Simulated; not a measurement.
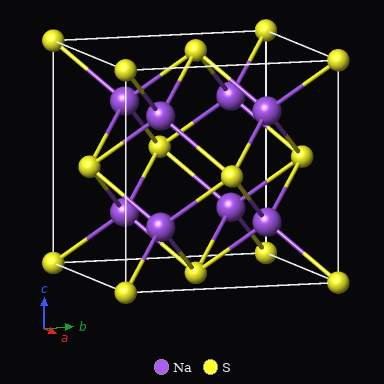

Shown here is a ball-and-stick view of the crystal, taken slightly off an axis. The wireframe shows the conventional unit cell.

What is this?

It has the composition Na2S. Symmetry: Fm-3m (No. 225), face-centred cubic lattice. This arrangement goes by the name antifluorite. It has 12 atoms to the cell (8 Na, 4 S). The Na atoms are each bonded to four S in a tetrahedral arrangement. S is linked to eight Na in a cubic arrangement. The bonds build a three-dimensional framework.

The model was built from a structure as deposited in the Crystallography Open Database. Earlier steps of the study may have refined or changed the cell and positions. It went into a calculation with the program.

Run time: a run of the PBEsol single point behind this took 4.7 s (wall time) on 4 threads of Intel Xeon Platinum 8259CL (Skylake/Cascade Lake). Shared host; development build.
